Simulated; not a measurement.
# BaF2 (Fm-3m): SCF with some post-processing, by script

Wanted for BaF2 (Fm-3m): an SCF with some post-processing.

All numbers are computed with the Python package of the program. Level of theory: DFT PBE, plane waves, PAW.

**Measured values to compare with.**

EXAFS at the Ba L₃ edge on powdered undoped crystal at 300 K gives Ba–F 2.685 Å, Ba–Ba 4.384 Å and third-shell Ba–F 5.141 Å, each ± 0.014 Å and identical to the crystallographic distance tabulated beside it [1]. Thermal expansion and zero-point motion lengthen these distances by roughly 0.4% over a static lattice, or about 0.01 Å in the first shell and 0.02 Å in the third.

In the crossluminescence excitation spectrum of a cleaved single crystal at 300 K, transitions from the Ba 5p core band to the conduction band set in at 18.1 eV [1]. This is not the fundamental gap, which opens from the F 2p states. Spin-orbit splitting raises the upper 5p level, lowering the onset by roughly 0.7 eV relative to a calculation without it; electron–hole attraction lowers it further.

Far-infrared spectra of films on a (111) BaF₂ substrate show the substrate phonon at 186 cm⁻¹ [2], where the transverse optical mode is usually found.

Ellipsometry of an evaporated film about 660 Å thick on chromium gives a best-fit index of 1.456 ± 0.002 at the mercury green line [3], lower than the index of the bulk crystal by roughly 0.02.

Sources

[1] "Effect of local environment on crossluminescence kinetics in SrF2:Ba and CaF2:Ba solid solutions" (2015, arXiv:1506.02325)
[2] "Interband absorption edge in topological insulators Bi$_2$(Te$_{1-x}$Se$_x$)$_3$" (2017, arXiv:1711.08177)
[3] "Treasure of the Past VII: Measurement of the Thickness and Refractive Index of Very Thin Films and the Optical Properties of Surfaces by Ellipsometry" (2001, doi:10.6028/jres.106.025)

Compared below:

A printed reference work (monograph) reports, for a bulk crystal of BaF2: band gap 9.1 eV.

The runs below try to reproduce these values; the comparison stands at the end.

### 1 The structure

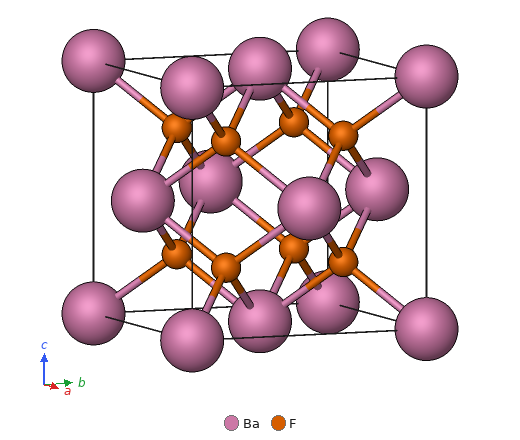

The starting structure, viewed slightly off an axis; barium pink, fluorine orange. The cell is the conventional one. Atoms on cell faces are repeated.

No structure file is read: the coordinates are typed or built in the script.

### 2 Script

Input file analyse.py:

```python
# -*- coding: utf-8 -*-
"""One SCF of BaF2 and its post-processing."""

from pathlib import Path
import warnings

import dft as az
from ase import Atoms
from ase.io import write
import numpy as np
import pandas as pd
from pymatgen.core import Structure
from pymatgen.symmetry.analyzer import SpacegroupAnalyzer
from scipy.ndimage import map_coordinates


def main():
    warnings.simplefilter("ignore", az.DeckWarning)

    cell = (
        az.Lattice.fcc(6.2001)
        .space_group(225)
        .atom("Ba", (0.0, 0.0, 0.0))
        .atom("F", (0.25, 0.75, 0.75))
        .primitive()
    )

    calc = (
        cell.calculation()
        .kpoints(spacing=0.31)
        .occupations("Fixed")  # whole-number filling, right only where there is a gap
        .functional("pbe")
        .density()  # keep the density on its grid
        .potential()
        .electron_localization_function()  # 1 for a lone pair or bond, 0.5 for a uniform gas
        .output_files(volumetric_format="npy")
        .bader_charges()  # charges by zero-flux basins
    )
    session = calc.session()
    planned = session.plan(threads=1)
    done = planned.execute()
    report = done.report

    energy = report["free_energy_ev"]
    print("BaF2: {:.6f} eV = {:.6f} Ry = {:.6f} Ha".format(energy, energy / 13.605693, energy / 27.211386))
    print("Fermi level {:.4f} eV, {} k-points, {} symmetry operations".format(report["fermi_energy_ev"], report["n_kpoints"], report["n_symmetry_ops"]))

    folder = Path(done.write_results("fields"))
    print("densities in e/A^3, potentials in eV, ELF without unit")
    for name in sorted(p.name for p in folder.glob("*.npy")):
        field = np.load(folder / name)
        print(f"{name:16s} {str(field.shape):16s} min {field.min():10.4f}  mean {field.mean():10.4f}  max {field.max():10.4f}")

    final = Structure(done.lattice.cell_ang, [s.symbol for s in done.lattice.sites], [s.position_frac for s in done.lattice.sites])
    # the grid holds the pseudo-density, which differs from the true one inside the cores
    rho = done.density()
    total = sum(channel.density_e_per_ang3 for channel in rho.channels[:2])
    grid_cell = np.asarray(rho.fft_grid_basis) @ done.lattice.cell_ang
    partner = min(final.get_neighbors(final[0], 5.0), key=lambda n: n.nn_distance)
    line = np.linspace(final[0].coords, partner.coords, 9)
    points = (line @ np.linalg.inv(grid_cell)) * rho.dims
    values = map_coordinates(total, points.T, order=3, mode="grid-wrap")
    print(f"from {final[0].specie} to {partner.specie}, {partner.nn_distance:.3f} A")
    for t, value in zip(np.linspace(0, partner.nn_distance, 9), values):
        print(f"{t:7.3f} A  {value:9.4f} e/A^3")

    image = Atoms([s.symbol for s in done.lattice.sites], positions=[s.position_ang for s in done.lattice.sites], cell=done.lattice.cell_ang, pbc=True)
    write("final.extxyz", image)

    basins = done.bader_charges()
    frame = pd.DataFrame([(a.symbol, a.partial_charge_e, a.basin.volume_ang3) for a in basins.atoms], columns=["atom", "charge (e)", "volume (A^3)"])
    print(frame.round(3).to_string())
    print("sum of charges", round(frame["charge (e)"].sum(), 4), " sum of volumes", round(frame["volume (A^3)"].sum(), 3))

    # count neighbours out to a fixed multiple of the shortest distance
    for index, (site, neighbours) in enumerate(zip(final, final.get_all_neighbors(5.5))):
        first = min(n.nn_distance for n in neighbours)
        shell = [n for n in neighbours if n.nn_distance < 1.1 * first]
        mean = sum(n.nn_distance for n in shell) / len(shell)
        print(f"atom {index} {site.specie.symbol}: {len(shell)} neighbours within 1.1 of the shortest distance, mean {mean:.3f} A")

    analyser = SpacegroupAnalyzer(final, symprec=0.01)
    standard = analyser.get_conventional_standard_structure()
    print(analyser.get_crystal_system(), analyser.get_space_group_symbol(), len(standard), "atoms in the conventional cell")
    print("a b c (A):", [round(x, 4) for x in standard.lattice.abc], " angles:", [round(x, 2) for x in standard.lattice.angles])
    print(f"mass density {float(final.density):.3f} g/cm^3")


if __name__ == "__main__":
    main()
```

### 3 The input behind the calls

The package turns the script's settings into the engine's input:

```yaml
crystal:
  lattice:
    bravais: fcc
    a: 6.2001
  space_group: 225
  atoms:
    - { symbol: Ba, position: [0.0, 0.0, 0.0] }
    - { symbol: F, position: [0.25, 0.75, 0.75] }
  reduce_to_primitive: true
kpoints:
  mp_grid:
    kspacing: 0.31
hamiltonian:
  xc: pbe
scf:
  occupations:
    method: fixed
output:
  write_density: true
  write_potential: true
  volumetric_format: npy
  elf: true
  bader: true
```

### 4 Launch

On the command line:

```console
$ python analyse.py
```

Log:

```text
BaF2: -7572.404309 eV = -556.561456 Ry = -278.280728 Ha
Fermi level 3.1086 eV, 16 k-points, 48 symmetry operations
densities in e/A^3, potentials in eV, ELF without unit
elf.npy          (30, 30, 30)     min     0.0000  mean     0.2850  max     0.8930
rho.npy          (30, 30, 30)     min     0.0023  mean     0.4028  max    13.3063
v_es.npy         (30, 30, 30)     min   -39.5751  mean     3.8403  max    10.8170
v_tot.npy        (30, 30, 30)     min   -66.0111  mean    -4.9211  max     9.0453
from Ba to F, 2.685 A
  0.000 A     0.1835 e/A^3
  0.336 A     0.7198 e/A^3
  0.671 A     1.4064 e/A^3
  1.007 A     0.7566 e/A^3
  1.342 A     0.2377 e/A^3
  1.678 A     0.2832 e/A^3
  2.014 A     1.3702 e/A^3
  2.349 A     7.7830 e/A^3
  2.685 A    14.0158 e/A^3
  atom  charge (e)  volume (A^3)
0   Ba       1.684        24.273
1    F      -0.842        16.613
2    F      -0.842        16.613
sum of charges 0.0  sum of volumes 57.499
atom 0 Ba: 8 neighbours within 1.1 of the shortest distance, mean 2.685 A
atom 1 F: 4 neighbours within 1.1 of the shortest distance, mean 2.685 A
atom 2 F: 4 neighbours within 1.1 of the shortest distance, mean 2.685 A
cubic Fm-3m 12 atoms in the conventional cell
a b c (A): [6.2001, 6.2001, 6.2001]  angles: [90.0, 90.0, 90.0]
mass density 4.886 g/cm^3
```

It took 12 s on 1 thread of Arm Neoverse V2, shared host; peak memory 0.45 GiB.

final.extxyz, as written:

```xyz
3
Lattice="3.7964663096967525e-16 3.10005 3.10005 3.10005 1.8982331548483763e-16 3.10005 3.10005 3.10005 0.0" Properties=species:S:1:pos:R:3 pbc="T T T"
Ba       0.00000000       0.00000000       0.00000000
F        1.55002500       1.55002500       1.55002500
F        4.65007500       4.65007500       4.65007500
```

### 5 What the engine kept of the run

The report of the run holds:

```csv
item,value
SCF cycles in all,7
k-points solved,16
plane waves,1211
bands,16
valence electrons,24
free energy (eV),-7572.40431
Fermi level (eV),3.109
"lowest empty less highest filled level on the mesh, by band count (eV)",6.851
```

### 6 Density on the grid

The maps below are laid out on the conventional cell.

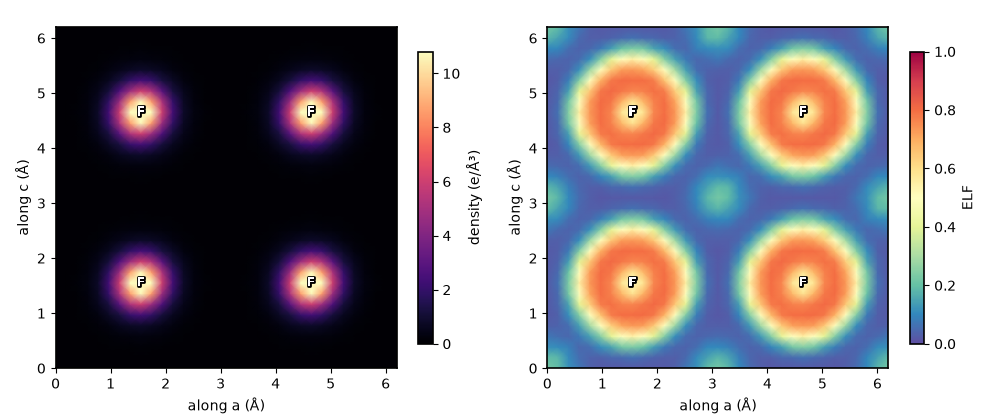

Density (left) and ELF (right) in the ac plane at y = 0.250 (fractional), which holds F. Only atoms in the plane are labelled; the density scale stops at 10.81 e/Å³. Both are smooth PAW fields of the valence electrons: close to the nuclei they are not physical.

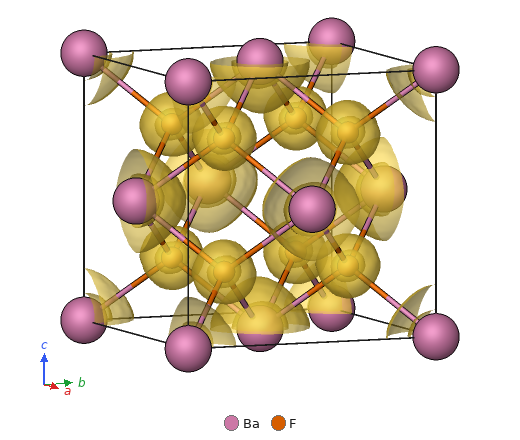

Surface of ELF = 0.75, a little under the main maxima, drawn in one cell.

Outside the cores ELF peaks at 0.81 in the shell around F, 0.6 Å from F.

### 7 Summary of results

```
                     quantity                               value
                  free energy  -7572.4043 eV (-2524.1348 eV/atom)
              gap on the mesh                             6.85 eV
                Bader charges                 Ba +1.68, F -0.84 e
highest ELF outside the cores         0.81, in the shell around F
```

In words: On the mesh the gap is 6.85 eV; the true edges may lie between its points. A measured gap of BaF2 is 9.1 eV (a printed reference work (monograph)); the calculated 6.85 eV misses it by -24.7 %. Semilocal functionals underestimate gaps, which is the main cause of such a shortfall; excitons and temperature, left out, lower measured gaps and so can't explain it. No spin-orbit coupling was included, so the levels of the heavy atoms aren't split. Bader charges of up to 1.7 e point to largely ionic bonding. ELF agrees: its highest values form a closed shell around F. Notes:
- Absolute energies stand on the zero of these potentials, so only differences at equal settings mean something. A total without «per atom» is that of the cell as typed.
- The Fermi level of a run with fixed occupations marks the highest occupied state on its mesh, not mid-gap.
- Only differences from the Fermi energy are physical; the zero of the scale is a convention.
- The fields are valence quantities on the plane-wave grid; their values near the nuclei depend on the potentials.
- The structure is a deposited one; the phase is the one named, whichever is stable at ambient conditions.
